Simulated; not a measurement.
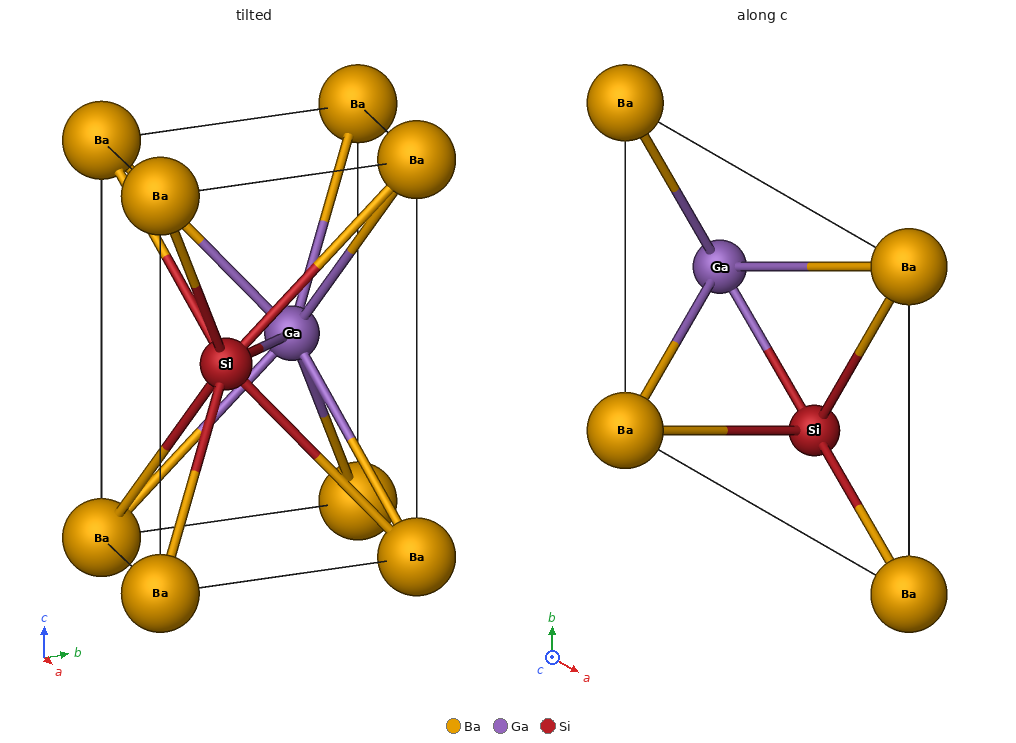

View slightly off an axis and along the c axis, drawn as a ball-and-stick model. The conventional unit cell is outlined; an atom on or near a face, edge or corner is repeated at each equivalent position.

BaGaSi, space group P-6m2 (No. 187), a = 4.270 Å, b = 4.270 Å, c = 5.136 Å, α = 90.00°, β = 90.00°, γ = 120.00°. Starting structure: a structure listed in the Materials Project. Earlier steps of the study may have refined or changed the cell and positions. The program was used for an electronic-structure calculation on it.

This one geometry was computed with an electronic-structure code (DFT, plane waves, PAW) at four levels of theory: LDA, r2SCAN, PBE and PBE with spin-orbit coupling.

Which level gives the highest pressure at this volume, and what does that say about its equilibrium volume?

Highest: PBE (0.0 GPa) and PBE with spin-orbit coupling (0.0 GPa), which points to the largest equilibrium volume. Lowest, with the smallest volume: LDA (-3.7 GPa). Levels within 0.5 GPa of each other can't be told apart.

How does the band gap change with the level of theory?

All levels give a metal.

Collect the results in a table.

| level | cutoff (eV) | k-mesh of the run's cell | gap (eV) | pressure (GPa) |
| --- | --- | --- | --- | --- |
| LDA | 420 | 12×12×8 | metal | -3.7 |
| r2SCAN | 500 | 12×12×8 | metal | -0.7 |
| PBE | 420 | 12×12×8 | metal | 0.0 |
| PBE with spin-orbit coupling | 420 | 12×12×8 | metal | 0.0 |

Gaps are taken on the k-mesh, the band path or extra points of each run.

Wall times with 3 atoms in the input: LDA single point, 71 s; PBE single point, 74 s; r2SCAN single point, 1.9 min; PBE single point with spin-orbit coupling, 2 min. They ran on one thread (processor not recorded). The times give a sense of scale, and aren't a controlled comparison. The program was a development build.
